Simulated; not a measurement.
# Geometry relaxation of MgO (part 3 of 3)

The same run, continued: MgO (slab, 32 atoms in the cell); DFT PBE+D3(BJ), scalar-relativistic, plane waves, PAW, no spin polarisation; cutoff 420 eV, 3×3×1 k-mesh, Gaussian smearing of 0.05 eV. The structure derives from an entry of the Crystallography Open Database. The input holds or restrains some coordinates. It belongs to a series of runs on one base structure; here: clean slab, lower planes held.

**Output, continued**
```
  k-point 1: bands = ["-72.8553", "-72.8538", "-72.8524", "-72.8510", "-72.6381", "-72.6366", "-72.6352", "-72.6338", "-72.3094", "-72.3079", "-72.3064", "-72.3049", "-72.2644", "-72.2630", "-72.2616", "-72.2602", "-39.6864", "-39.6845", "-39.6825", "-39.6805", "-39.6012", "-39.5965", "-39.5923", "-39.5839", "-39.5698", "-39.5633", "-39.5571", "-39.5543", "-39.4699", "-39.4681", "-39.4660", "-39.4638", "-39.3850", "-39.3802", "-39.3761", "-39.3675", "-39.3534", "-39.3468", "-39.3406", "-39.3378",
      "-39.0992", "-39.0936", "-39.0906", "-39.0812", "-39.0765", "-39.0761", "-39.0761", "-39.0670", "-39.0658", "-39.0576", "-39.0513", "-39.0480", "-39.0404", "-39.0398", "-39.0346", "-39.0318", "-39.0206", "-39.0201", "-39.0199", "-39.0193", "-39.0158", "-39.0114", "-39.0046", "-39.0023", "-16.8857", "-16.4322", "-16.3833", "-16.0679", "-15.9655", "-15.9241", "-15.8582", "-15.8189", "-15.7772", "-15.7075", "-15.6467", "-15.6234", "-15.5225", "-15.4765", "-15.3820", "-15.2348",
      "-4.0600", "-4.0172", "-3.8817", "-3.7914", "-3.6958", "-3.6900", "-3.5862", "-3.5249", "-3.3602", "-3.3452", "-3.1861", "-3.0845", "-2.9359", "-2.8747", "-2.2311", "-2.1491", "-2.1195", "-2.0928", "-1.8282", "-1.6748", "-1.6179", "-1.4668", "-1.3965", "-1.3431", "-1.3122", "-1.2425", "-1.2142", "-1.1792", "-1.1711", "-1.1575", "-1.1191", "-1.1179", "-0.9161", "-0.9153", "-0.7653", "-0.7325", "-0.6670", "-0.6542", "-0.6533", "-0.6421",
      "-0.5510", "-0.5285", "-0.5157", "-0.3719", "-0.3028", "-0.2421", "-0.1939", "-0.0919", "3.8922", "4.3464", "5.1065", "5.5075", "5.5940", "6.2393", "6.5112", "6.7911", "6.9395", "7.2803", "7.5739", "7.6059", "7.6466", "7.7363", "8.0044", "8.0867", "8.1651", "8.4146", "8.5386", "8.5784", "9.2494", "9.2998", "9.3136", "9.4589", "9.6108", "9.6902", "9.6995", "9.7773", "9.8317", "9.9200", "10.0858", "10.1630"]
  k-point 2: bands = ["-72.8545", "-72.8531", "-72.8531", "-72.8517", "-72.6374", "-72.6359", "-72.6359", "-72.6345", "-72.3087", "-72.3072", "-72.3072", "-72.3057", "-72.2637", "-72.2623", "-72.2623", "-72.2609", "-39.6854", "-39.6835", "-39.6835", "-39.6815", "-39.5902", "-39.5902", "-39.5868", "-39.5852", "-39.5690", "-39.5673", "-39.5649", "-39.5649", "-39.4689", "-39.4670", "-39.4670", "-39.4648", "-39.3740", "-39.3740", "-39.3705", "-39.3688", "-39.3526", "-39.3509", "-39.3484", "-39.3484",
      "-39.0880", "-39.0880", "-39.0843", "-39.0815", "-39.0754", "-39.0739", "-39.0739", "-39.0685", "-39.0648", "-39.0624", "-39.0595", "-39.0595", "-39.0335", "-39.0335", "-39.0324", "-39.0321", "-39.0203", "-39.0195", "-39.0193", "-39.0193", "-39.0146", "-39.0145", "-39.0125", "-39.0125", "-16.7177", "-16.3112", "-16.3112", "-16.2526", "-16.0300", "-15.9795", "-15.9795", "-15.8093", "-15.7748", "-15.6468", "-15.6468", "-15.5842", "-15.5315", "-15.4539", "-15.4539", "-15.3101",
      "-3.6537", "-3.6537", "-3.5958", "-3.5958", "-3.4492", "-3.4360", "-3.3107", "-3.2843", "-3.0134", "-3.0134", "-2.9554", "-2.8970", "-2.8733", "-2.8733", "-2.6571", "-2.2344", "-2.0716", "-2.0716", "-2.0574", "-2.0421", "-1.8555", "-1.7514", "-1.7148", "-1.7148", "-1.5231", "-1.5058", "-1.3717", "-1.3717", "-1.3527", "-1.2799", "-1.0620", "-1.0216", "-1.0152", "-1.0152", "-0.8850", "-0.8850", "-0.8838", "-0.7623", "-0.7623", "-0.6729",
      "-0.6248", "-0.6248", "-0.5091", "-0.5046", "-0.4294", "-0.4089", "-0.4089", "-0.2280", "4.3642", "4.8400", "5.5377", "5.5377", "6.0156", "6.0372", "6.0372", "6.6313", "6.7539", "7.1312", "7.1538", "7.4086", "7.4086", "8.0286", "8.1070", "8.1070", "8.4441", "8.4441", "8.5306", "8.7444", "9.0448", "9.0448", "9.1228", "9.1228", "9.3845", "9.6690", "9.7305", "10.1065", "10.1065", "10.1741", "10.2424", "10.2726"]
--- Relaxed structure (4 steps of the walk, 4 accepted, 0 SCFs on fresh bases) ---
  F+E_penalty+E_count = -39909.42066270 eV   max|allowed force component| = 8.814e-3 eV/Å
  atoms:
    - { symbol: Mg, position: [0.25, 0.25, 0.35855817130000006] }
    - { symbol: Mg, position: [0.25, 0.75, 0.35855817130000006] }
    - { symbol: Mg, position: [0.75, 0.25, 0.35855817130000006] }
    - { symbol: Mg, position: [0.75, 0.75, 0.35855817130000006] }
    - { symbol: O, position: [0.5, 0.5, 0.35855817130000006] }
    - { symbol: O, position: [0.5, 0.0, 0.35855817130000006] }
    - { symbol: O, position: [0.0, 0.5, 0.35855817130000006] }
    - { symbol: O, position: [0.0, 0.0, 0.35855817130000006] }
    - { symbol: Mg, position: [0.5, 0.5, 0.45285272380000013] }
    - { symbol: Mg, position: [0.5, 0.0, 0.45285272380000013] }
    - { symbol: Mg, position: [0.0, 0.5, 0.45285272380000013] }
    - { symbol: Mg, position: [0.0, 0.0, 0.45285272380000013] }
    - { symbol: O, position: [0.75, 0.75, 0.45285272380000013] }
    - { symbol: O, position: [0.75, 0.25, 0.45285272380000013] }
    - { symbol: O, position: [0.25, 0.75, 0.45285272380000013] }
    - { symbol: O, position: [0.25, 0.25, 0.45285272380000013] }
    - { symbol: Mg, position: [0.75, 0.75, 0.5475441420028911] }
    - { symbol: Mg, position: [0.75, 0.25, 0.5475441420028911] }
    - { symbol: Mg, position: [0.25, 0.75, 0.5475441420028911] }
    - { symbol: Mg, position: [0.25, 0.25, 0.5475441420028911] }
    - { symbol: O, position: [9.82597192561641e-20, -1.2326596392709314e-35, 0.5472821597033853] }
    - { symbol: O, position: [9.825971925616407e-20, 0.5, 0.5472821597033853] }
    - { symbol: O, position: [0.5, -1.2042136475954482e-35, 0.5472821597033853] }
    - { symbol: O, position: [0.5, 0.5, 0.5472821597033853] }
    - { symbol: Mg, position: [-1.506798079688038e-19, -9.987703743836263e-36, 0.641234986867537] }
    - { symbol: Mg, position: [-1.506798079688038e-19, 0.5, 0.641234986867537] }
    - { symbol: Mg, position: [0.5, 3.811762884514726e-35, 0.641234986867537] }
    - { symbol: Mg, position: [0.5, 0.5, 0.641234986867537] }
    - { symbol: O, position: [0.25, 0.25, 0.6434909425020975] }
    - { symbol: O, position: [0.25, 0.75, 0.6434909425020975] }
    - { symbol: O, position: [0.75, 0.25, 0.6434909425020975] }
    - { symbol: O, position: [0.75, 0.75, 0.6434909425020975] }
```

**Trajectory as extended XYZ (Å, eV, eV/Å), 3 of the 4 frames kept, from step=1 to step=4**
```
32
Lattice="5.9506 0.0000 0.0000 0.0000 5.9506 0.0000 0.0000 0.0000 22.3116" Properties=species:S:1:pos:R:3:forces:R:3 step=1 energy=-39909.36871
Mg    1.4877    1.4877    8.0000    0.0000   0.0000   0.4086
Mg    1.4877    4.4630    8.0000    0.0000   0.0000   0.4086
Mg    4.4630    1.4877    8.0000    0.0000   0.0000   0.4086
Mg    4.4630    4.4630    8.0000    0.0000   0.0000   0.4086
O     2.9753    2.9753    8.0000    0.0000   0.0000  -0.5342
O     2.9753    0.0000    8.0000    0.0000   0.0000  -0.5342
O     0.0000    2.9753    8.0000    0.0000   0.0000  -0.5342
O     0.0000    0.0000    8.0000    0.0000   0.0000  -0.5342
Mg    2.9753    2.9753   10.1039    0.0000   0.0000   0.0584
Mg    2.9753    0.0000   10.1039    0.0000   0.0000   0.0584
Mg    0.0000    2.9753   10.1039    0.0000   0.0000   0.0584
Mg    0.0000    0.0000   10.1039    0.0000   0.0000   0.0584
O     4.4630    4.4630   10.1039    0.0000   0.0000   0.0133
O     4.4630    1.4877   10.1039    0.0000   0.0000   0.0133
O     1.4877    4.4630   10.1039    0.0000   0.0000   0.0133
O     1.4877    1.4877   10.1039    0.0000   0.0000   0.0133
Mg    4.4630    4.4630   12.2077    0.0000   0.0000  -0.0584
Mg    4.4630    1.4877   12.2077    0.0000   0.0000  -0.0584
Mg    1.4877    4.4630   12.2077    0.0000   0.0000  -0.0584
Mg    1.4877    1.4877   12.2077    0.0000   0.0000  -0.0584
O     0.0000    0.0000   12.2077    0.0000   0.0000  -0.0132
O     0.0000    2.9753   12.2077    0.0000   0.0000  -0.0132
O     2.9753    0.0000   12.2077    0.0000   0.0000  -0.0132
O     2.9753    2.9753   12.2077    0.0000   0.0000  -0.0132
Mg    0.0000    0.0000   14.3116    0.0000   0.0000  -0.4087
Mg    0.0000    2.9753   14.3116    0.0000   0.0000  -0.4087
Mg    2.9753    0.0000   14.3116    0.0000   0.0000  -0.4087
Mg    2.9753    2.9753   14.3116    0.0000   0.0000  -0.4087
O     1.4877    1.4877   14.3116    0.0000   0.0000   0.5342
O     1.4877    4.4630   14.3116    0.0000   0.0000   0.5342
O     4.4630    1.4877   14.3116    0.0000   0.0000   0.5342
O     4.4630    4.4630   14.3116    0.0000   0.0000   0.5342
32
Lattice="5.9506 0.0000 0.0000 0.0000 5.9506 0.0000 0.0000 0.0000 22.3116" Properties=species:S:1:pos:R:3:forces:R:3 step=3 energy=-39909.42005
Mg    1.4877    1.4877    8.0000    0.0000   0.0000   0.4083
Mg    1.4877    4.4630    8.0000    0.0000   0.0000   0.4083
Mg    4.4630    1.4877    8.0000    0.0000   0.0000   0.4083
Mg    4.4630    4.4630    8.0000    0.0000   0.0000   0.4083
O     2.9753    2.9753    8.0000    0.0000   0.0000  -0.5344
O     2.9753    0.0000    8.0000    0.0000   0.0000  -0.5344
O     0.0000    2.9753    8.0000    0.0000   0.0000  -0.5344
O     0.0000    0.0000    8.0000    0.0000   0.0000  -0.5344
Mg    2.9753    2.9753   10.1039    0.0000   0.0000   0.0552
Mg    2.9753    0.0000   10.1039    0.0000   0.0000   0.0552
Mg    0.0000    2.9753   10.1039    0.0000   0.0000   0.0552
Mg    0.0000    0.0000   10.1039    0.0000   0.0000   0.0552
O     4.4630    4.4630   10.1039    0.0000   0.0000   0.0499
O     4.4630    1.4877   10.1039    0.0000   0.0000   0.0499
O     1.4877    4.4630   10.1039    0.0000   0.0000   0.0499
O     1.4877    1.4877   10.1039    0.0000   0.0000   0.0499
Mg    4.4630    4.4630   12.2161    0.0000   0.0000  -0.0315
Mg    4.4630    1.4877   12.2161    0.0000   0.0000  -0.0315
Mg    1.4877    4.4630   12.2161    0.0000   0.0000  -0.0315
Mg    1.4877    1.4877   12.2161    0.0000   0.0000  -0.0315
O     0.0000    0.0000   12.2080    0.0000   0.0000   0.0095
O     0.0000    2.9753   12.2080    0.0000   0.0000   0.0095
O     2.9753    0.0000   12.2080    0.0000   0.0000   0.0095
O     2.9753    2.9753   12.2080    0.0000   0.0000   0.0095
Mg    0.0000    0.0000   14.3007    0.0000   0.0000   0.0213
Mg    0.0000    2.9753   14.3007    0.0000   0.0000   0.0213
Mg    2.9753    0.0000   14.3007    0.0000   0.0000   0.0213
Mg    2.9753    2.9753   14.3007    0.0000   0.0000   0.0213
O     1.4877    1.4877   14.3518    0.0000   0.0000   0.0214
O     1.4877    4.4630   14.3518    0.0000   0.0000   0.0214
O     4.4630    1.4877   14.3518    0.0000   0.0000   0.0214
O     4.4630    4.4630   14.3518    0.0000   0.0000   0.0214
32
Lattice="5.9506 0.0000 0.0000 0.0000 5.9506 0.0000 0.0000 0.0000 22.3116" Properties=species:S:1:pos:R:3:forces:R:3 step=4 energy=-39909.42066
Mg    1.4877    1.4877    8.0000    0.0000   0.0000   0.4081
Mg    1.4877    4.4630    8.0000    0.0000   0.0000   0.4081
Mg    4.4630    1.4877    8.0000    0.0000   0.0000   0.4081
Mg    4.4630    4.4630    8.0000    0.0000   0.0000   0.4081
O     2.9753    2.9753    8.0000    0.0000   0.0000  -0.5343
O     2.9753    0.0000    8.0000    0.0000   0.0000  -0.5343
O     0.0000    2.9753    8.0000    0.0000   0.0000  -0.5343
O     0.0000    0.0000    8.0000    0.0000   0.0000  -0.5343
Mg    2.9753    2.9753   10.1039    0.0000   0.0000   0.0665
Mg    2.9753    0.0000   10.1039    0.0000   0.0000   0.0665
Mg    0.0000    2.9753   10.1039    0.0000   0.0000   0.0665
Mg    0.0000    0.0000   10.1039    0.0000   0.0000   0.0665
O     4.4630    4.4630   10.1039    0.0000   0.0000   0.0519
O     4.4630    1.4877   10.1039    0.0000   0.0000   0.0519
O     1.4877    4.4630   10.1039    0.0000   0.0000   0.0519
O     1.4877    1.4877   10.1039    0.0000   0.0000   0.0519
Mg    4.4630    4.4630   12.2166    0.0000   0.0000   0.0035
Mg    4.4630    1.4877   12.2166    0.0000   0.0000   0.0035
Mg    1.4877    4.4630   12.2166    0.0000   0.0000   0.0035
Mg    1.4877    1.4877   12.2166    0.0000   0.0000   0.0035
O     0.0000    0.0000   12.2107    0.0000   0.0000  -0.0063
O     0.0000    2.9753   12.2107    0.0000   0.0000  -0.0063
O     2.9753    0.0000   12.2107    0.0000   0.0000  -0.0063
O     2.9753    2.9753   12.2107    0.0000   0.0000  -0.0063
Mg    0.0000    0.0000   14.3070    0.0000   0.0000   0.0018
Mg    0.0000    2.9753   14.3070    0.0000   0.0000   0.0018
Mg    2.9753    0.0000   14.3070    0.0000   0.0000   0.0018
Mg    2.9753    2.9753   14.3070    0.0000   0.0000   0.0018
O     1.4877    1.4877   14.3573    0.0000   0.0000   0.0088
O     1.4877    4.4630   14.3573    0.0000   0.0000   0.0088
O     4.4630    1.4877   14.3573    0.0000   0.0000   0.0088
O     4.4630    4.4630   14.3573    0.0000   0.0000   0.0088
```

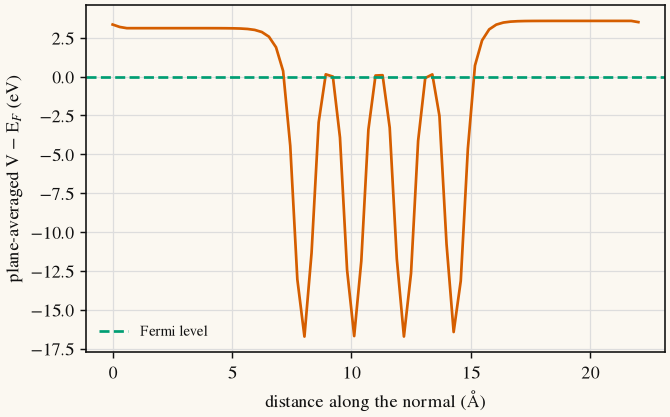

**Figure 1.** Plane average of the electrostatic potential energy of an electron across the cell, from the Fermi level. The vacuum level lies 3.59 eV above the Fermi level on the upper side and 3.12 eV on the lower.

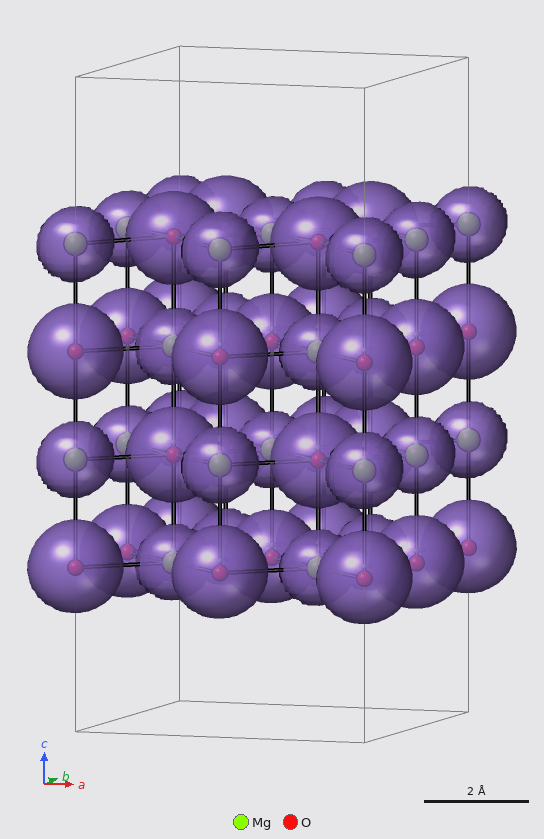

**Figure 2.** Isosurface of the valence pseudo-density at 0.5 e/Å³ (purple), seen slightly off an axis. Sticks mark near contacts. At this value the density breaks into separate islands; it holds about 85 % of the electrons treated as valence (semicore included). It is pinched off along the Mg–O (2.10 Å) and Mg–O (2.14 Å) contacts. On the grid the lowest density along these lines, outside the cores, is 0.29 e/Å³ (Mg–O, 2.10 Å) and 0.28 e/Å³ (Mg–O, 2.14 Å). The plotted fields are those of the smooth pseudo-waves, so they aren't physical inside the PAW spheres.

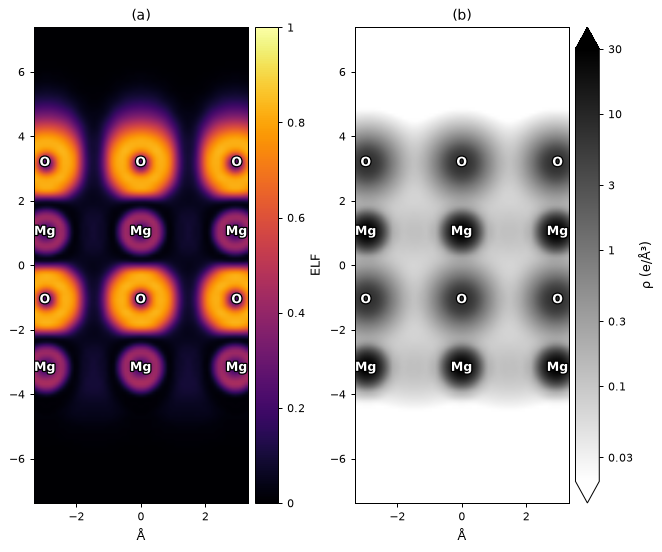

**Figure 3.** (a) ELF; (b) valence charge density (pseudo) on the (100) plane of the calculation cell, a cut from vacuum to vacuum. Mg–O (2.10 Å): the density is about 0.34 e/Å³ at the midpoint; the ELF is about 0.35 at the midpoint. Mg–O (2.14 Å): the density is about 0.33 e/Å³ at the midpoint; the ELF is about 0.35 at the midpoint. The density dies away to nearly zero in the vacuum.

**Summary**

- outcome: converged under the restraints of the input
- electrons treated: 256
- free energy: −39909.4207 eV
- vacuum level above the Fermi level, top face: 3.59 eV
- vacuum level above the Fermi level, bottom face: 3.12 eV
- Fermi energy: 1.639 eV
- gap on the k-point mesh: 3.37 eV
- final volume: 790.05 Å³
- vacuum level above the Fermi level (upper face): 3.59 eV
- largest force (length of the vector) at the end, held atoms and coordinates included: 0.534 eV/Å
- hardware: 4 threads of Intel Xeon @ 2.50GHz (Skylake/Cascade Lake), 189 GiB of memory available, shared host
- wall time: 3.1 min (CPU time 5.7 min)
- peak memory: 1.7 GiB

The program warns: the exchange-correlation potential is rough where the density is thin.
